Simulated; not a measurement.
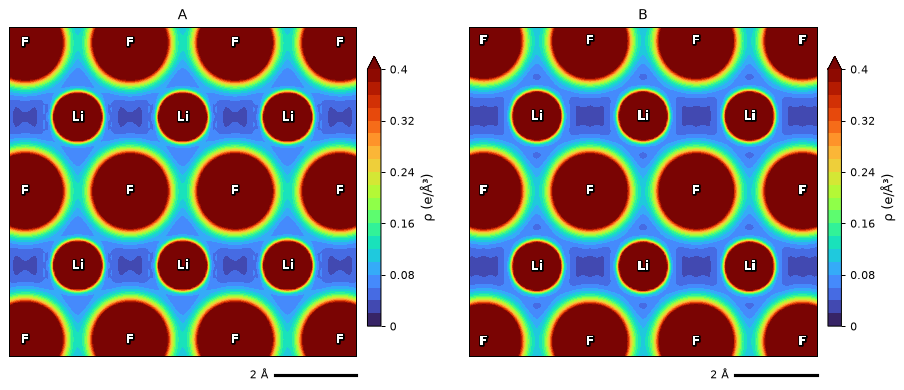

LiF. The valence electron density of two cells that differ in size, on the (011̄) plane of each (indices in the axes of the calculation cell), at one length scale and on one colour scale; one has 8.6 and the other 8.9 Å³ an atom.

These are results of an electronic-structure code, Kohn-Sham DFT of a periodic cell, PBE, built-in PAW, not measurements.

The larger cell:

```
F Li
1.0
     2.60973    0.00000    0.00000
     0.00000    2.60973    0.00000
     0.00000    0.00000    2.60973
F Li
1 1
Direct
  0.50000 0.50000 0.50000
  0.00000 0.00000 0.00000
```

The smaller cell: a = 2.576 Å, b = 2.576 Å, c = 2.576 Å, α = 90.00°, β = 90.00°, γ = 90.00°.

> Which is the denser cell? Describe the effect of the change.

Panel A is the smaller cell, by 4 % in volume. From the larger cell to the smaller, the shortest Li–F contact goes from 2.26 to 2.23 Å, and the density at its midpoint from 0.15 to 0.16 e/Å³; the pressure goes from −3.4 to −1.2 GPa; the Kohn–Sham gap goes from 7.1 eV to 7.3 eV.

Cost: of two timed runs behind this (PBE single point; inputs of 2 atoms), the shorter took 0.35 s of wall time and the longer 0.36 s, on 2 threads of Intel Xeon 6975P-C (Granite Rapids). The hosts were shared, so the times are rough. The program was a development build.
